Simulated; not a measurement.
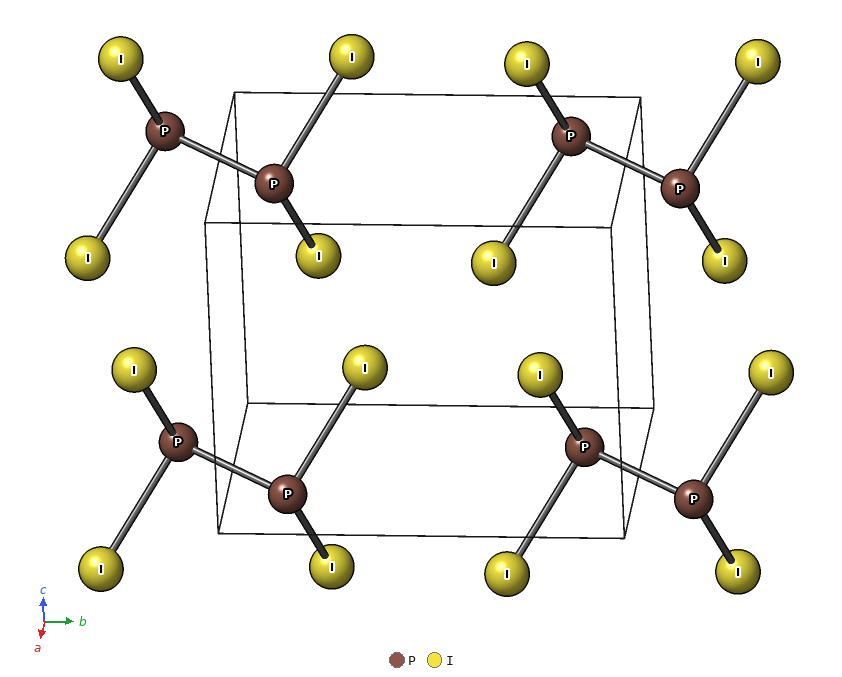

The structure above is drawn in ball-and-stick style and viewed from a general direction. The edges of the conventional unit cell are marked. Finite groups of bonded atoms are drawn whole.

PI2, space group P-1 (No. 2), a = 4.45 Å, b = 7.06 Å, c = 7.37 Å, α = 80.76°, β = 74.14°, γ = 81.88°.

Run with DFT, r2SCAN, plane waves, PAW and these settings: a 500 eV plane-wave basis, k-points about 0.37 Å⁻¹ apart, no spin polarisation.

> Is the electronic structure metallic or gapped?

A semiconductor at this level, with a gap of 1.82 eV, direct.

> Under what pressure is the structure?

The computed pressure is 0.7 GPa (compressed: it would expand).

The cell started as a structure listed in the Materials Project. Earlier steps of the study may have refined or changed the cell and positions. The program was used for an electronic-structure calculation on it.

The r2SCAN single point behind this (6 atoms in its input) took 19 s of wall time on 4 threads of Intel Xeon at 2.7 GHz, with a peak memory of 1.2 GiB. The host was shared with other jobs. The program was a development build.
